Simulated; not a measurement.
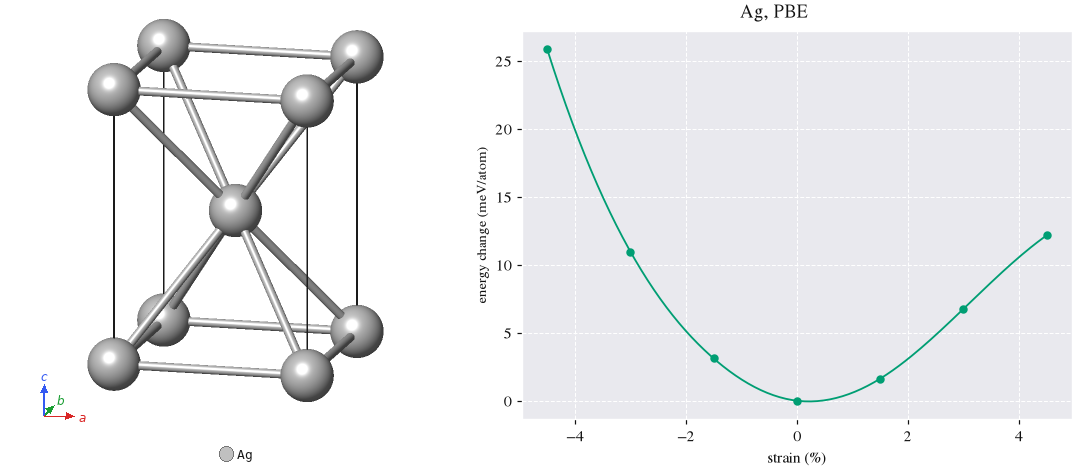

The plot gives the computed energy change against strain for Ag, space group Fm-3m (No. 225). The cell is drawn beside the plot.

Structure:
```
CELL_PARAMETERS angstrom
2.07375 2.07375 0.00000
-2.07375 2.07375 0.00000
0.00000 0.00000 4.14750
ATOMIC_POSITIONS crystal
Ag 0.00000 0.00000 0.00000
Ag 0.50000 0.50000 0.50000
```

Computed with an electronic-structure code: energy, stress and cell of a relaxed crystal along a series of strains, atoms and what the cell freedom names relaxed within the symmetry; stress is positive in compression; plane waves with PAW datasets, Γ-centred k mesh; energies extrapolated to zero smearing. Level: PBE, no spin polarisation.

```
       setting                      value
   wave cutoff                     420 eV
        k mesh                   18×18×12
   occupations                   Gaussian
smearing width                     0.1 eV
   strain kind    biaxial in the ab plane
  cell freedom  length and tilt of c free
```

From this curve and the settings, what does the calculation give for the volume change, c/a and stress xx at the same points?

The volume change rises from −3.06 % at strain −4.5 % to 1.49 % at 4.5 %. The c/a falls from 1.5740 at strain −4.5 % to 1.2578 at 4.5 %. The stress xx goes from 5.47 GPa at strain −4.5 % to −1.53 GPa at 4.5 %, not monotonically, with a low of −1.71 GPa at 3.0 %, and changes sign near 0.2 %.

```tsv
strain (%)	volume change (%)	c/a	stress xx (GPa)
-4.5	-3.06	1.5740	5.47
-3.0	-2.01	1.5184	3.30
-1.5	-1.00	1.4651	1.56
0.0	0.00	1.4142	0.13
1.5	0.92	1.3649	-1.12
3.0	1.46	1.3132	-1.71
4.5	1.49	1.2578	-1.53
```

Limits of the calculation: given cell holds a small stress on this mesh; stress is not monotonic along the series.

Wall times with 2 atoms in the input: PBE single point, 6.4 s; PBE cell relaxation (6 runs), 29 to 46 s each. They ran on one thread of Intel Xeon 6975P-C (Granite Rapids). Launch command: `dft run input.yaml --threads 1 --pin off --max-ram 2560MiB --backend cpu --events-out ev --progress --plain --runs-dir out`. Each time covers all that its run computed. The hosts were shared, so the times are rough. The program was a development build.
